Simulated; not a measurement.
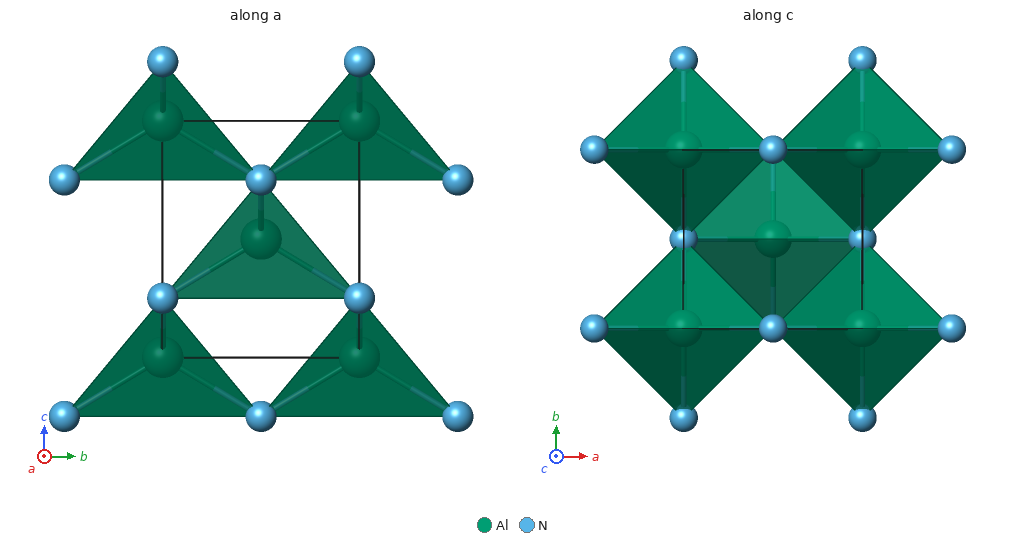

View along the a axis and along the c axis, drawn as a polyhedral model. The frame is the conventional unit cell; atoms at its boundary are shown with their periodic copies. Some atoms of the next cells are drawn as well.

AlN, space group I-4m2 (No. 119), a = 3.29 Å, b = 3.29 Å, c = 3.95 Å, α = 90.00°, β = 90.00°, γ = 90.00°.

The calculation used DFT PBE, scalar-relativistic, plane waves, PAW, with plane waves up to 420 eV, k-points about 0.25 Å⁻¹ apart, Gaussian smearing of 0.05 eV, no spin polarisation.

How large a gap does the method give, if there is one?

A semiconductor at this level, with a gap of 2.74 eV on the k-mesh (the true edges may lie between mesh points, so the gap can be somewhat smaller).

What pressure does the calculation give for this cell?

The computed pressure is -2.2 GPa (stretched: it would shrink). The stress isn't hydrostatic: its largest component is 6.6 GPa in size.

The cell started as a structure listed in the Materials Project. The cell was then strained or its atoms displaced on purpose. A calculation with the program used it as input.

A run of the PBE single point behind this (2 atoms in its input) took 1.7 s of wall time on one thread of AMD EPYC 7R43 (Zen 3), with a peak memory of 0.35 GiB. Command: `dft run input.yaml --threads 1 --pin off --max-ram 2560MiB --backend cpu --events-out ev --progress --plain --runs-dir out`. The host was shared, and the program was a development build.
